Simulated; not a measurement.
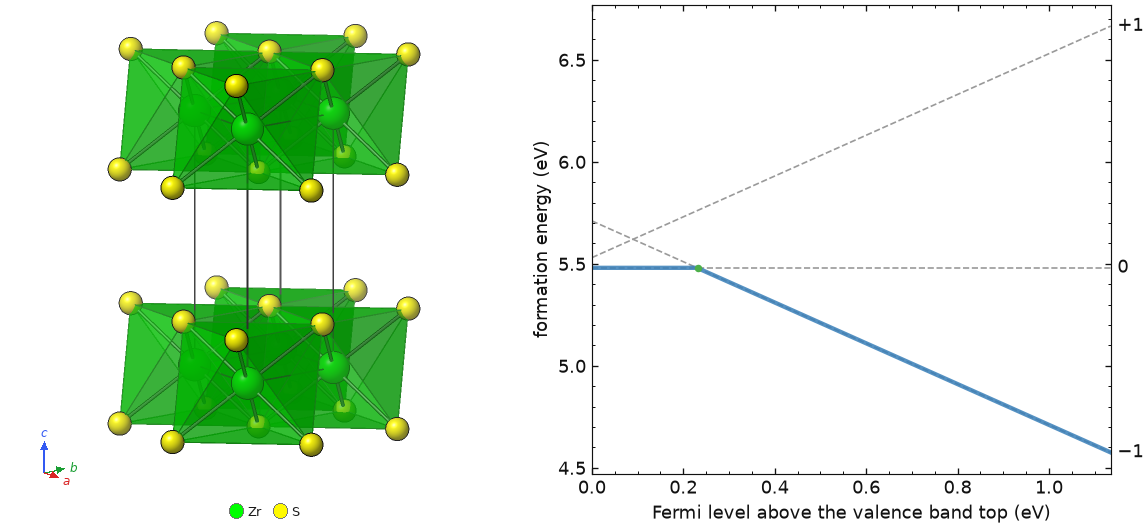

The plot gives the computed formation energy of each charge state against the Fermi level for substitution (removed Zr, added Co) in ZrS₂. The thick line follows the lowest charge state; the axis spans the host's computed gap. The cell is drawn beside the plot.

Cell as given: a = 3.685 Å, b = 3.685 Å, c = 6.758 Å, α = 90.00°, β = 90.00°, γ = 120.00°; 3 atoms.

Calculation: charge states of a point defect in a periodic supercell, each relaxed, energies over the elements' standard states with the Fermi level at the host's valence band top, point-charge and potential alignment terms added, no band filling term, levels over that top; plane waves with PAW datasets; energies extrapolated to zero smearing. Level: PBE, allowed.

- host atoms in supercell: 48
- wave cutoff: 420 eV
- k mesh: 2×2×2
- occupations: Gaussian
- smearing width: 0.01 eV
- k shift: (0.5, 0.5, 0.5) (mesh steps)
- start displacement: 0 Å
- defect kind: substitution
- removed element: Zr
- added element: Co
- defect place: (0, 0, 0) (fraction of the host cell vector)
- host gap: 1.135 eV
- static dielectric xx yy zz: (53.02, 53.02, 3.73)

At which Fermi levels does the stable charge change?

The stable charge changes at 0.23 eV (0/−1) above the valence band top.

Which charge is stable in p-type, intrinsic and n-type conditions?

Of the charges run, the lowest is 0 at the valence band top, −1 at mid-gap and −1 at the conduction band bottom, 1.14 eV higher.

What is the formation energy at mid-gap?

With the Fermi level at mid-gap the formation energy is 5.1 eV against the elements' standard states.

Limits of the calculation: another magnetic order may lie lower; the gap is small or closes, and spin-orbit coupling could change it; charged cell in a neutralising background; coarse k mesh; narrow smearing for a metal; small supercell; starting moments lost; symmetry that the supercell leaves at the site kept.

Wall-clock times with 48 atoms in the input, where recorded: PBE single point, 25 s on 4 threads of Intel Xeon Platinum 8375C (Ice Lake); PBE relaxation (2 runs), 5.2 to 7.7 min each on 4 threads of virtual AMD Turin (Zen 5). Launch command of the longest: `dft run input.yaml --threads 4 --pin off --max-ram 10240MiB --backend cpu --events-out ev --progress --plain --runs-dir out`. Each time covers all that its run computed. The machines were shared with other jobs. The program was a development build.
